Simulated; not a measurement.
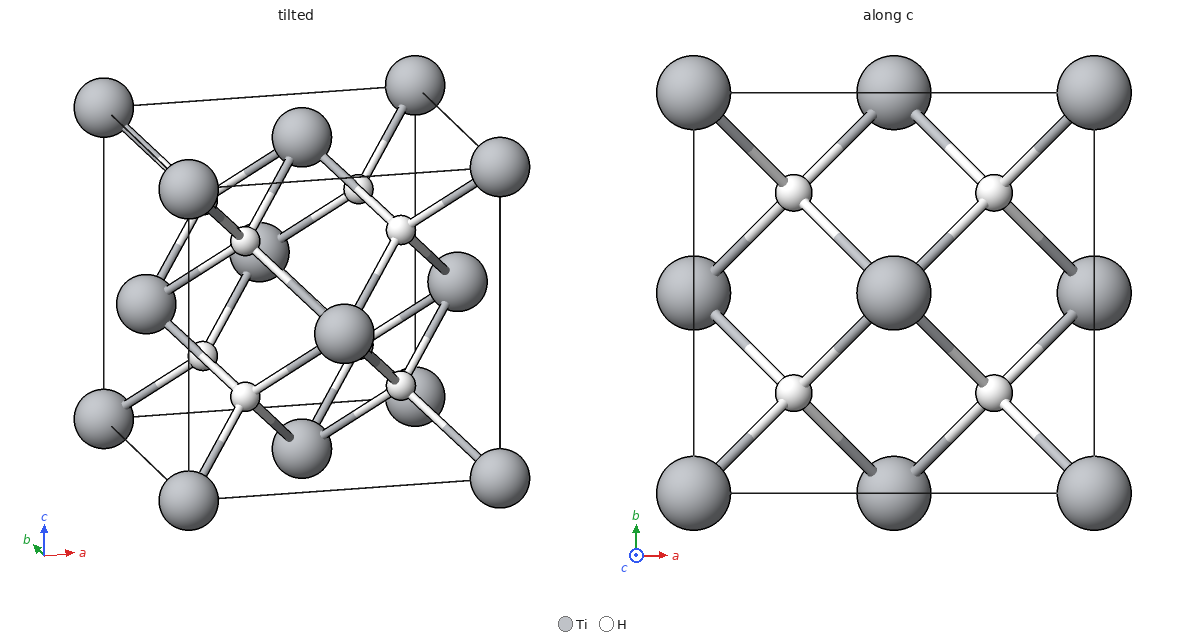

Ball-and-stick representation of a periodic structure, projected slightly off an axis and along the c axis. The conventional unit cell is drawn as a box.

TiH₂, fluorite (CaF₂ type), space group Fm-3m (No. 225), a = 4.423 Å, b = 4.423 Å, c = 4.423 Å, α = 90.00°, β = 90.00°, γ = 90.00°. The structure comes from a structure as deposited in the Crystallography Open Database. Earlier steps of the study may have refined or changed the cell and positions. An electronic-structure calculation with the program was run on it.

This one geometry was computed with an electronic-structure code (DFT, plane waves, PAW) at three levels of theory: PBEsol, r2SCAN and PBE.

### Which level gives the highest pressure at this volume, and what does that say about its equilibrium volume?

Highest: PBE (0.0 GPa), which points to the largest equilibrium volume. Lowest, with the smallest volume: PBEsol (-4.5 GPa). Levels within 0.5 GPa of each other can't be told apart.

### How does the band gap change with the level of theory?

All levels give a metal.

### Collect the results in a table.

| level | cutoff (eV) | k-mesh of the run's cell | gap (eV) | pressure (GPa) |
| --- | --- | --- | --- | --- |
| PBEsol | 420 | 16×16×16 | metal | -4.5 |
| r2SCAN | 500 | 16×16×16 | metal | -1.8 |
| PBE | 420 | 16×16×16 | metal | 0.0 |

Gaps are taken on the k-mesh, the band path or extra points of each run.

Wall-clock times with 3 atoms in the input: PBE single point, 21 s; PBEsol single point, 23 s; r2SCAN single point, 26 s. They ran on one thread of Arm Neoverse V1. Launch command: `dft run input.yaml --threads 1 --pin off --max-ram 2560MiB --backend cpu --events-out ev --progress --plain --runs-dir out`. This isn't a like-for-like benchmark. The hosts were shared with other jobs. The program was a development build.
